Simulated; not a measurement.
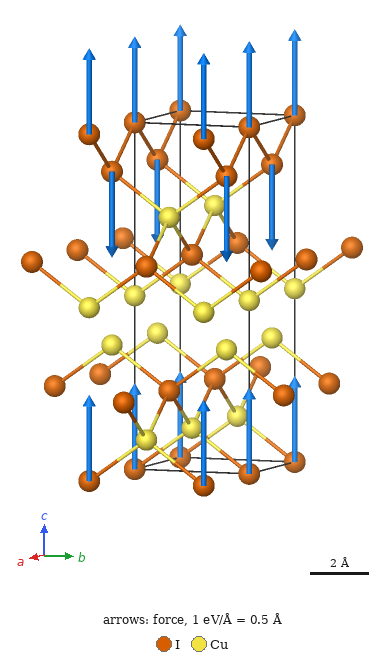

Starting geometry of an interface cell of composition CuI with the computed forces as blue arrows. A ball-and-stick model of the cell of the calculation, repeated 2 × 1 × 1 with one cell outlined, seen from a free direction.

Case: antiphase boundary on (0 0 1), species swapped.

Method: DFT PBE, scalar-relativistic, plane waves, PAW. Set-up: plane-wave cutoff 420 eV; k-point mesh 6 × 6 × 3; occupations gaussian; smearing width 0.05 eV; no spin polarisation; cell relaxed at fixed a, b, alpha, beta, gamma; force threshold 0.02 eV/Å; at most 45 steps.

What follows when this structure is relaxed?

Answer. It isn't relaxed: the largest force vector, on I atoms, is 6.04 eV/Å. The final displacements follow the starting forces only in part (cosine between the two patterns 0.78). After 12 accepted moves (14 points after the start) the energy has fallen by 4.657 eV per cell of the calculation. The largest force component goes from 6 to 0.0021 eV/Å. The pressure goes from 6.52 to 0.39 GPa. At 2 points the geometry stayed and the basis and grid were re-selected for the new cell (energy shift of 21.8 meV per cell of the calculation at most each time). The largest moves relative to the cell, 1.30 Å, are those of I atoms. By element the largest moves are I 1.30 Å, Cu 0.79 Å. Cell: a = b unchanged at 4.298 Å, c 12.156 → 14.441 Å (+18.8 %). Volume +18.8 %. Near-neighbour distances that change, for instance: I–I 2.632 → 4.905 Å, Cu–I 2.632 → 2.776 Å, Cu–I 2.632 → 2.503 Å, Cu–Cu 2.632 → 2.549 Å. Bonds break: I–I (2.63 → 4.90 Å). Among the angles between lasting bonds that change: I–Cu–I 109.5° → 118.1°, Cu–I–Cu 109.5° → 118.1°, I–Cu–I 109.5° → 101.5°.

The PBE cell relaxation behind this (8 atoms in its input) took 7.5 min of wall time on 2 threads of Arm Neoverse V1, with a peak memory of 0.91 GiB. Command: `dft run input.yaml --threads 2 --pin off --max-ram 5120MiB --backend cpu --events-out ev --progress --plain --runs-dir out`. The host was shared, and the program was a development build.
